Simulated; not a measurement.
## Energy of W₃O₈ along a shift of atoms along one path

System: W₃O₈ (Cmm2, 11 atoms in the cell).
Method: DFT PBEsol, scalar-relativistic, plane waves, PAW, no spin polarisation.

The 7 runs differ only in the geometry, by a shift of atoms along one path in a fixed cell. The shift s is measured from run 4: W1 moves along the Cartesian direction (0.00, 0.00, 1.00), and W2 and W3 with it in fixed proportion. The structure derives from an entry of the Crystallography Open Database.

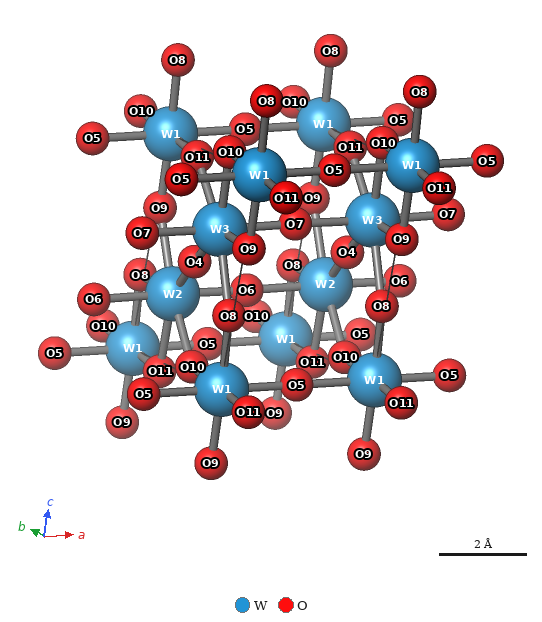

Figure 1. The structure of run 4 (ball-and-stick view of the reduced cell, seen slightly off an axis; bonded neighbours outside the cell are drawn too; atoms are numbered from 1 in the order of the input). An atom can appear more than once, as a periodic image.

## Input of run 4
```yaml
crystal:
  lattice:
    - [3.240787974, -5.104061919, 0.0]
    - [3.240787974, 5.104061919, 0.0]
    - [0.0, 0.0, 3.7818604505]
  atoms:
    - { symbol: W, position: [0.0, 0.0, 0.0099157546] }
    - { symbol: W, position: [0.6856095187, 0.3143904813, 0.0099157546] }
    - { symbol: W, position: [0.3143904813, 0.6856095187, 0.0099157546] }
    - { symbol: O, position: [0.5, 0.5, 0.0] }
    - { symbol: O, position: [0.0, 0.0, 0.5] }
    - { symbol: O, position: [0.6911768596, 0.3088231404, 0.5] }
    - { symbol: O, position: [0.3088231404, 0.6911768596, 0.5] }
    - { symbol: O, position: [0.0420857023, 0.3361276731, 0.0] }
    - { symbol: O, position: [0.9579142977, 0.6638723269, 0.0] }
    - { symbol: O, position: [0.3361276731, 0.0420857023, 0.0] }
    - { symbol: O, position: [0.6638723269, 0.9579142977, 0.0] }
basis:
  ecutwfc: 420
kpoints:
  mp_grid: { grid: [8, 8, 10] }
hamiltonian:
  xc: pbesol
scf:
  occupations: { method: gaussian, width: 0.15 }
output:
  forces: true
  stress: true
  eigenvalues: true
```

Command:
```bash
dft run input.yaml --threads 4 --pin off --max-ram 9216MiB --backend cpu --events-out ev --progress --plain --runs-dir out
```

Run 5 differs from it as follows:
```diff
-    - { symbol: W, position: [0.0, 0.0, 0.0099157546] }
-    - { symbol: W, position: [0.6856095187, 0.3143904813, 0.0099157546] }
-    - { symbol: W, position: [0.3143904813, 0.6856095187, 0.0099157546] }
+    - { symbol: W, position: [0.0, 0.0, 0.0165262576] }
+    - { symbol: W, position: [0.6856095187, 0.3143904813, 0.0165262576] }
+    - { symbol: W, position: [0.3143904813, 0.6856095187, 0.0165262576] }
```

## Results, with one run withheld

| run | shift s of W1 (Å) | free energy per atom, from the lowest run given (meV) | pressure (GPa) | force along the path (eV/Å) |
| --- | --- | --- | --- | --- |
| 1 | −0.1375 | 22.97 | 2.40 | 5.754 |
| 2 | −0.0875 | 4.34 | 0.62 | 2.584 |
| 3 | −0.0125 | 0.00 | 0.18 | −1.255 |
| 4 | 0.0000 | 1.79 | 0.37 | −1.905 |
| 5 | 0.0250 | ? | ? | ? |
| 6 | 0.0375 | 11.86 | 1.36 | −4.061 |
| 7 | 0.0500 | 16.93 | 1.85 | −4.877 |

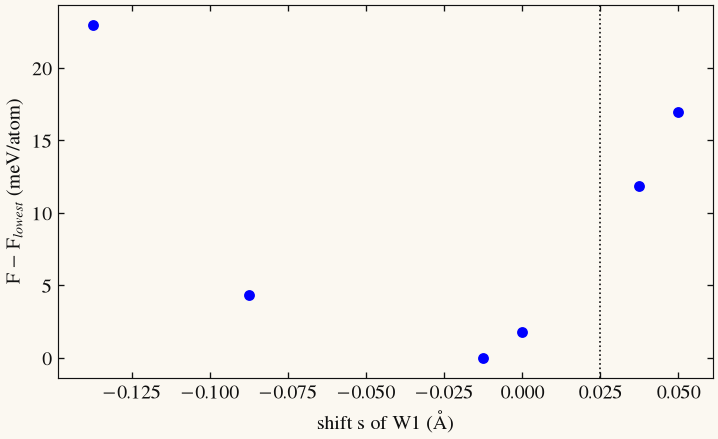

Figure 2. Free energy per atom of the runs given; the dotted line marks run 5.

Fit the runs given and predict run 5.

A cubic polynomial in the coordinate, fitted to the 6 runs given, misses them by at most 0.13 meV per atom. With x = s + 0.0250, it reads F = −1.2546 + 62.915 x + 2415.6 x² − 505.37 x³ (meV per atom). At run 5 it gives 7.87 meV per atom, and the run itself gives 7.68. The slope of the fit gives a force −dF/ds of −3.308 eV/Å along the path (summed over the atoms that move), and the printed forces give −3.300 eV/Å. The fit has its minimum at s = −0.0380 Å.

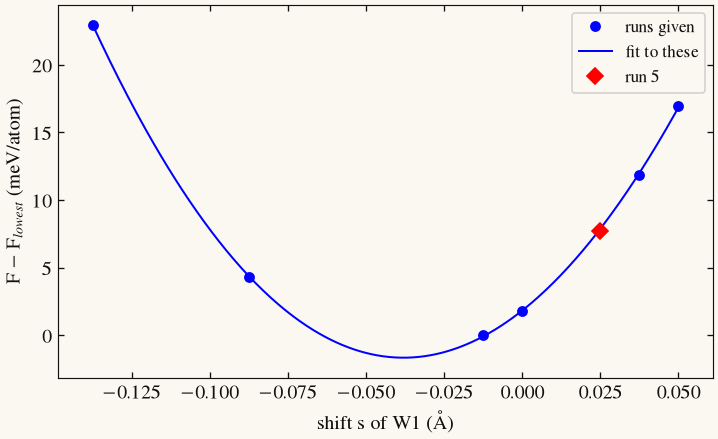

Figure 3. The fit and the withheld run.

## Output, shortened to warnings, some set-up lines, iterations and results (run 5)
```
Basis set: ecut = 420 eV, 2431 PW (Γ), exchange–correlation on 90×90×54 points (8 copies of the dense FFT grid, shifted against one another)
Symmetry: 4 space group operations
k-points: 126 of 640 (time reversal used)
Initial density: superposition of atomic densities (neutral atoms: chi_scale 0, normalization atom), corrected by the library's trained network
[...]
SCF iter   1: F=—  HF=-35259.627738 eV  |F-HF|=—  |Δ(HF+E_count)|=         —  Δρ=2.49e-2  dr2=6.99e-1  ethr=1.77e-3  ⟨swp⟩=5.5  Hψ=27552  notcnv=0
SCF iter   2: F=—  HF=-35259.681996 eV  |F-HF|=—  |Δ(HF+E_count)|=   5.43e-2  Δρ=2.89e-2  dr2=8.57e-1  ethr=7.77e-4  ⟨swp⟩=2.0  Hψ=13305  notcnv=0  defer=270
SCF iter   3: F=—  HF=-35259.487203 eV  |F-HF|=—  |Δ(HF+E_count)|=   1.95e-1  Δρ=4.92e-3  dr2=2.99e-2  ethr=7.77e-4  ⟨swp⟩=2.0  Hψ=11616  notcnv=0  defer=270
SCF iter   4: F=—  HF=-35259.484609 eV  |F-HF|=—  |Δ(HF+E_count)|=   2.59e-3  Δρ=2.82e-3  dr2=1.10e-2  ethr=3.33e-5  ⟨swp⟩=2.0  Hψ=11309  notcnv=0  defer=263
SCF iter   5: F=—  HF=-35259.482906 eV  |F-HF|=—  |Δ(HF+E_count)|=   1.70e-3  Δρ=8.98e-4  dr2=1.19e-3  ethr=1.22e-5  ⟨swp⟩=2.0  Hψ=10088  notcnv=0  defer=260
SCF iter   6: F=—  HF=-35259.482808 eV  |F-HF|=—  |Δ(HF+E_count)|=   9.79e-5  Δρ=5.15e-4  dr2=3.35e-4  ethr=1.32e-6  ⟨swp⟩=2.0  Hψ=10197  notcnv=0  defer=260
SCF iter   7: F=—  HF=-35259.482753 eV  |F-HF|=—  |Δ(HF+E_count)|=   5.54e-5  Δρ=1.41e-4  dr2=2.04e-5  ethr=3.72e-7  ⟨swp⟩=2.0  Hψ=10144  notcnv=0  defer=260
SCF iter   8: F=—  HF=-35259.482662 eV  |F-HF|=—  |Δ(HF+E_count)|=   9.09e-5  Δρ=4.24e-5  dr2=9.26e-7  ethr=2.26e-8  ⟨swp⟩=2.2  Hψ=11001  notcnv=0  defer=260
SCF iter   9: F=-35259.482662 eV  HF=-35259.482662 eV  |F-HF|=2.93e-8  |Δ(HF+E_count)|=   4.89e-7  Δρ=1.10e-5  dr2=6.66e-8  ethr=1.11e-10  ⟨swp⟩=10.5  Hψ=34331  notcnv=0
SCF 1 converged in 9 iterations: F = -35259.482662 eV  dr2 = 6.66e-8
SCF converged after 9 iterations
Free energy (F): -35259.482662 eV
Harris-Foulkes:  -35259.482662 eV  (|F-HF|=2.93e-8)
Internal energy: -35259.448055 eV  (E = F + TS)
E sigma→0 (E₀):  -35259.465359 eV
Entropy (-TS):   -0.034607 eV (-3.146 meV/atom)
Fermi energy:    11.891145 eV
--- Per-component energies (eV) ---
  E_band       = -717.235923
  E_kinetic    = 2742.886540
  E_local      = -6162.568055  (includes V_loc(G=0)·N_el)
  E_nonlocal   = 389.581161
  E_hartree    = 2216.183927
  E_xc         = -1371.970113
  E_vxc        = -1455.049346  (∫ρ·V_xc dr)
  E_paw        = -26525.281913  (= ΣΔE_a)
  E_vpaw       = -664.473747  (= ΣTr[D̂ρ^β])
  E_aug_tail   = 0.019430  (compensation charges beyond the density's cutoff)
  E_ewald      = -6549.246711
  E_core_change = 0.947680  (= ΣΔE_core)
  E_smearing   = -0.034607  (= −TS)
  E_closure    = 0.000000  (closes the sum)
  Σ components = -35259.482662   (vs F -35259.482662, Δ=0.00e0)
--- Forces (eV/Å), atoms counted from 1 ---
  atom   1  W      0.00000000     0.00000000    -0.64308259
  atom   2  W      0.00000000     0.02112979    -1.32840409
  atom   3  W      0.00000000    -0.02112979    -1.32840409
  atom   4  O      0.00000000     0.00000000     0.14693919
  atom   5  O      0.00000000     0.00000000     0.74979220
  atom   6  O      0.00000000    -0.01590188     1.01420220
  atom   7  O      0.00000000     0.01590188     1.01420220
  atom   8  O     -0.00166024     0.03466874     0.09367473
  atom   9  O      0.00166024    -0.03466874     0.09367473
  atom  10  O     -0.00166024    -0.03466874     0.09367473
  atom  11  O      0.00166024     0.03466874     0.09367473
  max |Σ_I F_I| component: 5.61e-5 eV/Å
--- Stress (GPa, compression-positive) ---
       -0.273134       0.000000       0.000000
        0.000000       0.164258       0.000000
        0.000000       0.000000       2.976731
  P = ⅓ Tr σ = 0.9560 GPa (9.560 kbar)
```

Notes: Spin–orbit coupling is left out, which matters for W.

Cost: 7 timed runs behind this (PBEsol single point; inputs of 11 atoms) took 26 to 27 s of wall time each (median 27 s), on 4 threads of Arm Neoverse V2. The hosts were shared, and the program was a development build.
